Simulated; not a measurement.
# In7Ga7P13: geometry relaxation (part 1 of 3)

System: In7Ga7P13 (defect cell, 27 atoms in the cell).
Method: DFT PBE, scalar-relativistic, plane waves, PAW, spin-polarised.

The structure derives from a Materials Project entry. It belongs to a series of runs on one base structure; here: P vacancy (site a), charge +0, atoms relaxed at the host's cell. Figures and captions count atoms from 1; the log counts them from 0 in places.

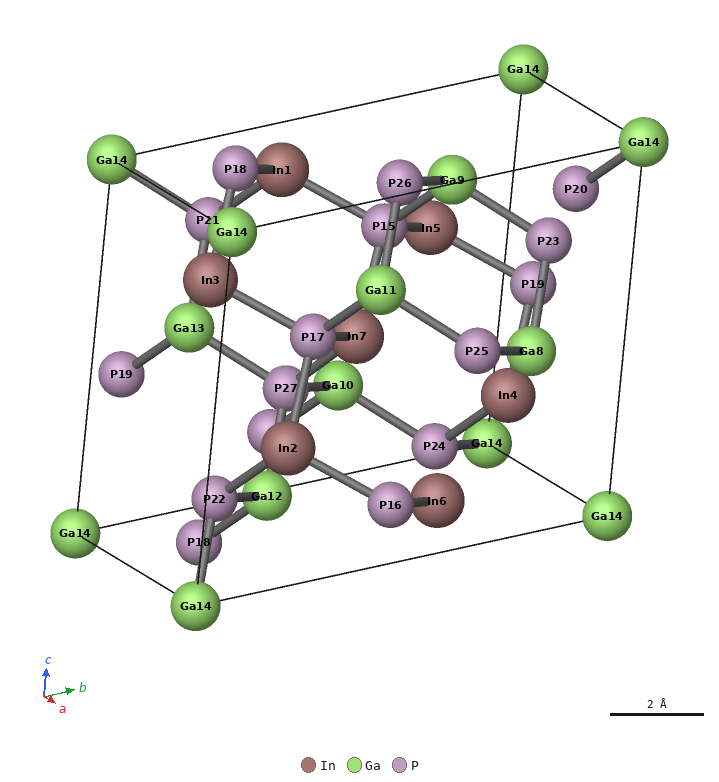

*The structure as given in the input (ball-and-stick view of the cell of the calculation, seen slightly off an axis; atoms are numbered from 1 in the order of the input). An atom can appear more than once, as a periodic image.*

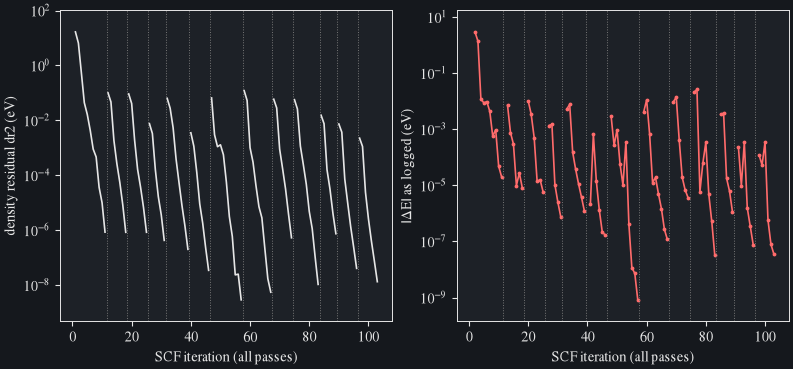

*Convergence of the self-consistent field: density residual dr2 and size of the energy change against the SCF iteration. The dotted lines part the SCF passes of the relaxation: geometry steps, rejected trials and re-solves on a re-selected basis.*

The 13 passes take 6 to 11 iterations each, 103 in all.

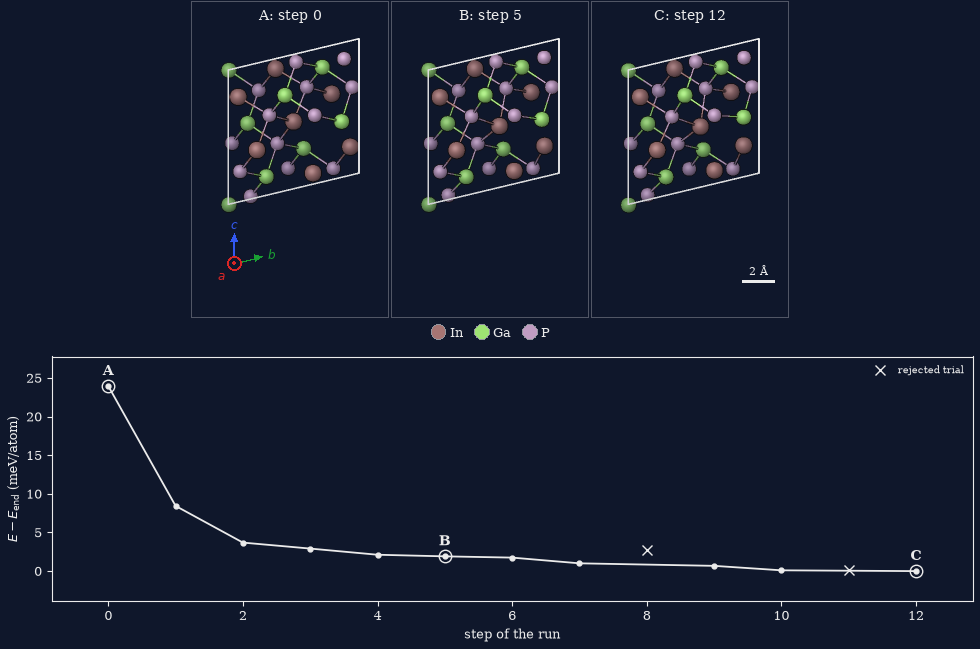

*Frames of the relaxation (ball-and-stick view of the cell of the calculation (origin shifted), along the a axis) above the curves, on which the letters mark them (the first geometry is step 0 here and step 1 in the log).*

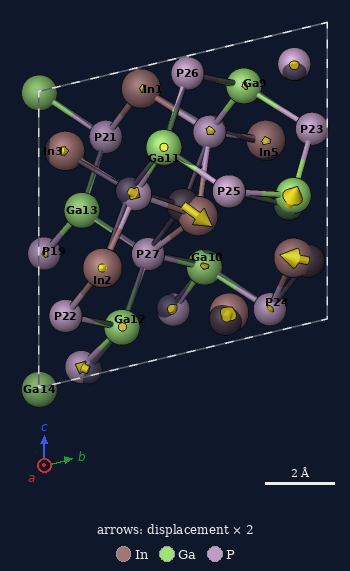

*Start (faint) and end (solid) with the displacements as yellow arrows, magnified 2 times (ball-and-stick view of the cell of the calculation (origin shifted), along the a axis).*

The largest move is that of In7, 0.55 Å. By element the largest moves are In 0.55 Å, Ga 0.46 Å, P 0.23 Å. The cell doesn't change. Among the contacts that change: Ga8–P25 2.508 → 2.387 Å, In7–P17 2.541 → 2.652 Å, In7–P27 2.529 → 2.640 Å, Ga8–P23 2.502 → 2.392 Å. Among the angles that change: In1–P15–In7 105.3° → 119.0°, P15–In7–P17 107.0° → 93.8°, P17–In7–P27 113.2° → 101.9°. The energy falls by 23.9 meV per atom in 12 geometry steps. The largest force component goes from 0.92 to 0.0084 eV/Å. The line search rejected the trial steps at points 8, 11 (counted from 0) and went back. (Atoms are counted from 1 in the order of the input.)

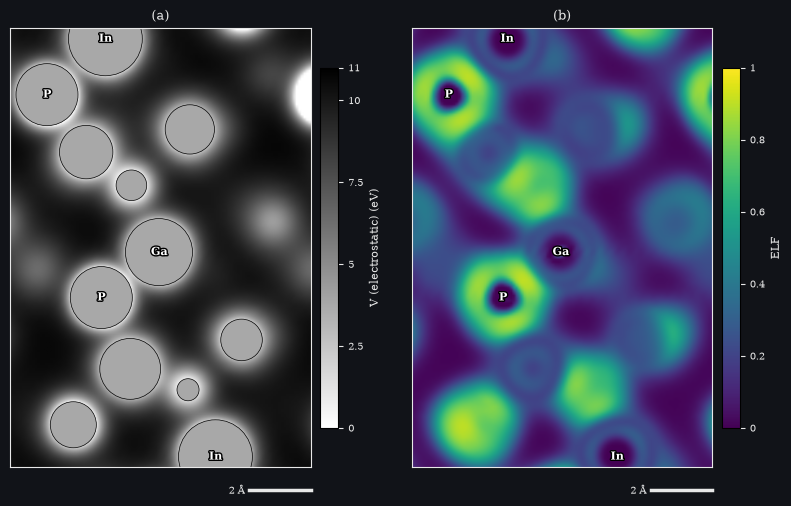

*(a) electrostatic potential energy of an electron; (b) ELF on the (101̄) plane of the calculation cell. Grey discs, where drawn, cover atomic cores.*

Atoms in the plane: In, Ga and P. Ga–P (2.39 Å): the ELF is about 0.75 at the midpoint. In–P (2.63 Å): the ELF is about 0.55 at the midpoint. Outside the cores the potential energy rises away from the atoms and is highest about 2.3 Å from the nearest atoms; outside the discs it spans about 11 eV, and its zero is arbitrary. The fields are those of the smooth PAW valence density.

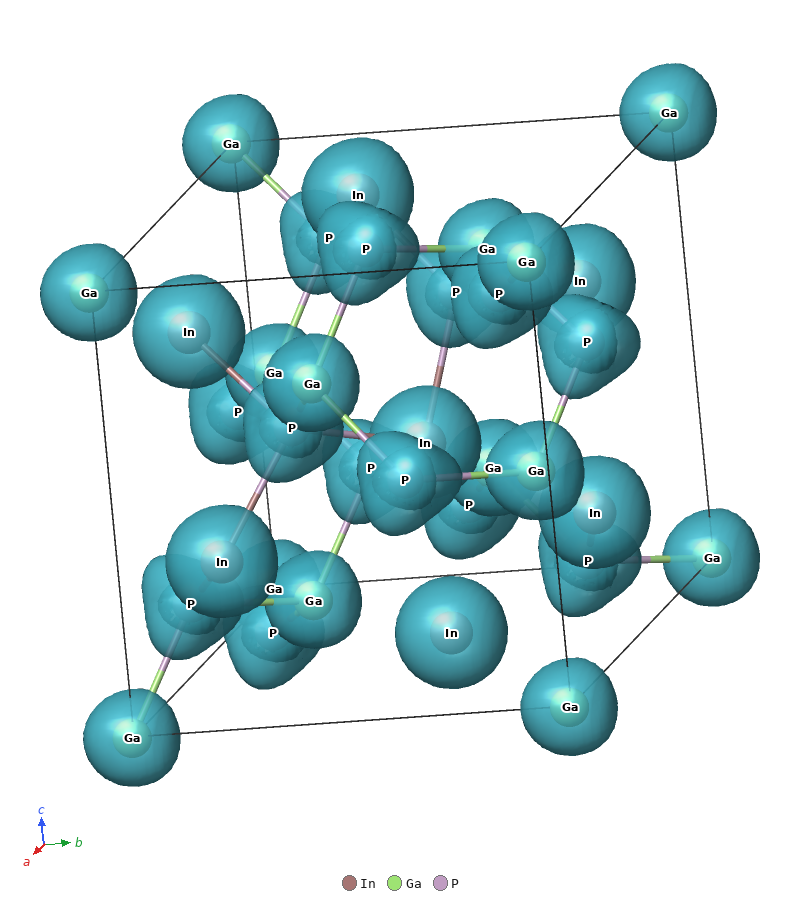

*Isosurface of the valence electron density at 0.6 e/Å³ (cyan), seen slightly off an axis. Sticks mark near contacts. The outline is the calculation cell.*

At this value the density breaks into separate islands; it holds about 60 % of the electrons treated as valence (semicore included). It is pinched off along the Ga–P (2.37 Å), In–P (2.54 Å), Ga–P (2.44 Å) and Ga–P (2.48 Å) contacts. On the grid the lowest density along these lines, outside the cores, is 0.52 e/Å³ (Ga–P, 2.37 Å), 0.45 e/Å³ (In–P, 2.54 Å), 0.47 e/Å³ (Ga–P, 2.44 Å) and 0.44 e/Å³ (Ga–P, 2.48 Å).

These pictures come from the run below.

The input
```yaml
crystal:
  lattice:
    - [6.0800048153, -1.1700974722, -6.6453272007]
    - [-4.0533365435, -4.680389889, -6.6453272007]
    - [-2.0266682718, 5.8504873613, -6.6453272007]
  atoms:
    - { symbol: In, position: [0.2137603527, 0.3566174955, 0.928046067] }
    - { symbol: In, position: [0.928046067, 0.2137603527, 0.3566174955] }
    - { symbol: In, position: [0.6423317812, 0.0709032098, 0.7851889241] }
    - { symbol: In, position: [0.3569018765, 0.9279867559, 0.2147193577], spin: 0.25 }
    - { symbol: In, position: [0.0709032098, 0.7851889241, 0.6423317812] }
    - { symbol: In, position: [0.7824930859, 0.6428139208, 0.0848668677], spin: 0.25 }
    - { symbol: In, position: [0.4933287914, 0.4945066176, 0.5033632692], spin: 0.25 }
    - { symbol: Ga, position: [0.7132523117, 0.8615847065, 0.4184705812], spin: 0.25 }
    - { symbol: Ga, position: [0.4283520974, 0.7140663831, 0.8569235259] }
    - { symbol: Ga, position: [0.1426378117, 0.5712092402, 0.2854949545] }
    - { symbol: Ga, position: [0.8569235259, 0.4283520974, 0.7140663831] }
    - { symbol: Ga, position: [0.5712092402, 0.2854949545, 0.1426378117] }
    - { symbol: Ga, position: [0.2854949545, 0.1426378117, 0.5712092402] }
    - { symbol: Ga, position: [0.9997806688, 0.9997806688, 0.9997806688] }
    - { symbol: P, position: [0.3090805074, 0.5947947931, 0.737651936] }
    - { symbol: P, position: [0.0233662217, 0.4519376503, 0.1662233645] }
    - { symbol: P, position: [0.737651936, 0.3090805074, 0.5947947931] }
    - { symbol: P, position: [0.4519376503, 0.1662233645, 0.0233662217] }
    - { symbol: P, position: [0.1662233645, 0.0233662217, 0.4519376503] }
    - { symbol: P, position: [0.8805090788, 0.8805090788, 0.8805090788] }
    - { symbol: P, position: [0.0845223283, 0.2273794711, 0.7988080426] }
    - { symbol: P, position: [0.7988080426, 0.0845223283, 0.2273794711] }
    - { symbol: P, position: [0.5130937568, 0.9416651854, 0.6559508997] }
    - { symbol: P, position: [0.2273794711, 0.7988080426, 0.0845223283] }
    - { symbol: P, position: [0.9416651854, 0.6559508997, 0.5130937568] }
    - { symbol: P, position: [0.6559508997, 0.5130937568, 0.9416651854] }
    - { symbol: P, position: [0.370236614, 0.370236614, 0.370236614] }
  host:
    lattice:
      - [2.0266682718, 1.1700974722, 6.6453272007]
      - [-2.0266682718, 1.1700974722, 6.6453272007]
      - [0.0, -2.3401949445, 6.6453272007]
    atoms:
      - { symbol: In, position: [0.5005253616, 0.5005253616, 0.5005253616] }
      - { symbol: Ga, position: [0.0002193312, 0.0002193312, 0.0002193312] }
      - { symbol: P, position: [0.1194909212, 0.1194909212, 0.1194909212] }
      - { symbol: P, position: [0.629763386, 0.629763386, 0.629763386] }
basis:
  ecutwfc: 420
  xc_grid: 2
kpoints:
  mp_grid: { grid: [2, 2, 2], shift: [0.5, 0.5, 0.5] }
hamiltonian:
  xc: pbe
scf:
  occupations: { method: gaussian, width: 0.01 }
output:
  forces: true
  stress: false
  eigenvalues: true
  populations: true
  charged_corrections:
    defect_position: [0.59479479, 0.73765194, 0.30908051]
    epsilon: [[14.5266, 0.0, 0.0], [0.0, 14.5266, 0.0], [0.0, 0.0, 14.0868]]
  write_density: true
  write_potential: true
  elf: true
  volumetric_format: npy
magnetization:
  spin_polarized: true
relax:
  adjacent_minimum: "off"
  f_tol: 0.025
  max_steps: 45
```

Run as:
```bash
dft run input.yaml --threads 4 --pin off --max-ram 10240MiB --backend cpu --events-out ev --progress --plain --runs-dir out
```

Log
```
Engine: dft, aarch64-unknown-linux-gnu
Pseudopotentials: kind: paw
Pseudopotential: In, paw, valence charge 13, recommended cutoff 420 eV (normal), In.paw
Pseudopotential: Ga, paw, valence charge 13, recommended cutoff 420 eV (normal), Ga.paw
Pseudopotential: P, paw, valence charge 5, recommended cutoff 420 eV (normal), P.paw
Functional definition: PBE
  parameter kappa = 0.804
  parameter beta = 0.06672455060314922
  exchange = pbe_x(kappa = kappa, mu = beta*pi^2/3)
  correlation = pbe_c(beta = beta)
Crystal: 27 atoms, lattice volume = 661.866 Å³
Basis set: ecut = 420 eV, 12899 PW (Γ), exchange–correlation on 128×128×128 points (8 copies of the dense FFT grid, shifted against one another)
Bands: 151, of which v1, the nominal top of the filled ones, is band 124 counted from 1 (123 counted from 0)
Symmetry: 1 space group operations
Space group: P1 (ITA 1), of the structure as read, at distance tolerance 8.7e-5 Å
Magnetic group: BNS 1.1 (UNI 1), of the structure as read, at distance tolerance 8.7e-5 Å
k-points: 4 of 8 (time reversal used)
Non-local potential: In, projectors of the file, l = 0: 2, l = 1: 2, l = 2: 2, l = 3: 2
Non-local potential: Ga, projectors of the file, l = 0: 2, l = 1: 2, l = 2: 3, l = 3: 1
Non-local potential: P, projectors of the file, l = 0: 2, l = 1: 2, l = 2: 2
PAW form: soft (Blöchl's): semilocal exchange-correlation on the pseudo side does not see the compensation charge
PAW one-centre angular grid: In, 590 points (default); XC on 64 Gauss nodes
PAW one-centre angular grid: Ga, 590 points (default); XC on 64 Gauss nodes
PAW one-centre angular grid: P, 110 points (default); XC on 64 Gauss nodes
Initial density: superposition of atomic densities (chi_scale 0.1, normalization cell)
Starting moments: Σ|m| = 1 μB on 4 of 27 sites
Initial wavefunctions: pseudopotential atomic-orbital guess
Functional: x = pbe(κ = 0.804, μ = 0.2195149727645171), c = pbe(β = 0.06672455060314922)
SCF iter   1: F=—  HF=-75499.823025 eV  |F-HF|=—  |Δ(HF+E_count)|=         —  Δρ=2.09e-2 (↑2.09e-2 ↓2.04e-2)  dr2=1.67e1  dr2_m=2.35e-1  M=0.416 μB ∫|m|=0.422 μB  β_m=0.30  ethr=3.10e-3  ⟨swp⟩=7.4  Hψ=4891  notcnv=0
preconditioner: auto → Resta (q_TF=auto, 2.315 Å⁻¹)  ε∞=4.1  [insulator: Δε(μ)=0.013 eV  Ē_g=12.888 eV  σ=0.010 eV  W_gap=0.66  n_scr=142 (ndim 8)  ℏωp=22.7 eV  f_vac=0.000  D(μ)=18.61/eV (n_scr^D=136)  ε∞_Penn≈4.1]
spin=Collinear: Resta preconditioning applied to the charge; magnetization (m = ρ↑ − ρ↓) channel mixes plain (no charge-response kernel on spin).
SCF iter   2: F=—  HF=-75496.867073 eV  |F-HF|=—  |Δ(HF+E_count)|=    2.96e0  Δρ=1.44e-2 (↑1.43e-2 ↓1.44e-2)  dr2=6.56e0  dr2_m=1.17e-1  M=0.484 μB ∫|m|=0.492 μB  β_m=0.30  ethr=3.10e-3  ⟨swp⟩=3.4  Hψ=1833  notcnv=0  defer=174
SCF iter   3: F=—  HF=-75495.475999 eV  |F-HF|=—  |Δ(HF+E_count)|=    1.39e0  Δρ=6.34e-3 (↑5.41e-3 ↓6.34e-3)  dr2=5.51e-1  dr2_m=5.77e-2  M=0.497 μB ∫|m|=0.506 μB  β_m=0.30  ethr=2.66e-3  ⟨swp⟩=3.0  Hψ=1543  notcnv=0  defer=174
SCF iter   4: F=—  HF=-75495.464064 eV  |F-HF|=—  |Δ(HF+E_count)|=   1.19e-2  Δρ=2.67e-3 (↑2.67e-3 ↓2.33e-3)  dr2=4.41e-2  dr2_m=2.90e-2  M=0.499 μB ∫|m|=0.512 μB  β_m=0.30  ethr=2.23e-4  ⟨swp⟩=3.2  Hψ=2456  notcnv=0  defer=173
SCF iter   5: F=—  HF=-75495.472815 eV  |F-HF|=—  |Δ(HF+E_count)|=   8.75e-3  Δρ=1.85e-3 (↑1.85e-3 ↓1.61e-3)  dr2=1.65e-2  dr2_m=1.46e-2  M=0.500 μB ∫|m|=0.515 μB  β_m=0.30  ethr=1.79e-5  ⟨swp⟩=3.0  Hψ=2097  notcnv=0  defer=173
SCF iter   6: F=—  HF=-75495.482519 eV  |F-HF|=—  |Δ(HF+E_count)|=   9.70e-3  Δρ=1.19e-3 (↑1.19e-3 ↓1.16e-3)  dr2=4.34e-3  dr2_m=7.39e-3  M=0.500 μB ∫|m|=0.519 μB  β_m=0.30  ethr=6.67e-6  ⟨swp⟩=2.9  Hψ=2081  notcnv=0  defer=173
SCF iter   7: F=—  HF=-75495.486880 eV  |F-HF|=—  |Δ(HF+E_count)|=   4.36e-3  Δρ=8.17e-4 (↑7.83e-4 ↓8.17e-4)  dr2=8.99e-4  dr2_m=3.72e-3  M=0.500 μB ∫|m|=0.521 μB  β_m=0.30  ethr=1.76e-6  ⟨swp⟩=2.0  Hψ=2084  notcnv=0  defer=173
Mixer restart at iter 7: flushing history
spin-set hold released at iteration 7 (site moments contracting): the magnetisation degrees of freedom join the quasi-Newton model from the next iteration; the mixer history was flushed
SCF iter   8: F=—  HF=-75495.487450 eV  |F-HF|=—  |Δ(HF+E_count)|=   5.70e-4  Δρ=5.76e-4 (↑5.64e-4 ↓5.76e-4)  dr2=4.66e-4  dr2_m=1.88e-3  M=0.500 μB ∫|m|=0.524 μB  β_m=0.65  ethr=3.64e-7  ⟨swp⟩=2.0  Hψ=1184  notcnv=0  defer=173
SCF iter   9: F=—  HF=-75495.488410 eV  |F-HF|=—  |Δ(HF+E_count)|=   9.60e-4  Δρ=3.32e-5 (↑3.32e-5 ↓3.27e-5)  dr2=3.64e-5  dr2_m=1.51e-6  M=0.500 μB ∫|m|=0.532 μB  β_m=0.72  ethr=1.89e-7  ⟨swp⟩=2.0  Hψ=1827  notcnv=0  defer=173
SCF iter  10: F=—  HF=-75495.488458 eV  |F-HF|=—  |Δ(HF+E_count)|=   4.82e-5  Δρ=1.64e-5 (↑1.60e-5 ↓1.64e-5)  dr2=1.00e-5  dr2_m=3.19e-7  M=0.500 μB ∫|m|=0.533 μB  β_m=0.86  ethr=6.33e-9  ⟨swp⟩=21.5  Hψ=13123  notcnv=0
SCF iter  11: F=-75495.488478 eV  HF=-75495.488478 eV  |F-HF|=9.19e-8  |Δ(HF+E_count)|=   2.00e-5  Δρ=4.57e-6 (↑4.54e-6 ↓4.57e-6)  dr2=8.49e-7  dr2_m=6.80e-9  M=0.500 μB ∫|m|=0.534 μB  ethr=4.05e-9  ⟨swp⟩=14.0  Hψ=10874  notcnv=0
SCF 1 converged in 11 iterations: F = -75495.488478 eV  dr2 = 8.49e-7
  greatest PAW one-centre occupation: 0.995 electrons in one spin orbital (limit 2), on the Ga atom at site 7 (counted from 0), in its partial waves of l = 2
relax step   1: F+E_penalty+E_count = -75495.48847827 eV  Δ(F+E_penalty+E_count) = +0.000e0 eV  max|allowed force component| = 9.163e-1 eV/Å  Δτ_max = 0.0000 Å  (11 SCF iters, dr2 threshold 1.56e-5 eV, accepted)
Initial density: handed on by an earlier stage of this run
Starting moments: Σ|m| = 1 μB on 4 of 27 sites; this step starts from the density that it was given
Initial wavefunctions: those handed on with the density
iter 1 solved again at ethr=4.06e-5 eV; its pass at ethr=3.10e-3 eV (dr2=1.00e-1 eV) is discarded
```

Cost: the PBE relaxation behind this (27 atoms in its input) needed 13 min (wall time) on 4 threads of Arm Neoverse V1, with a peak memory of 2.5 GiB. The machine was shared, and the program was a development build.
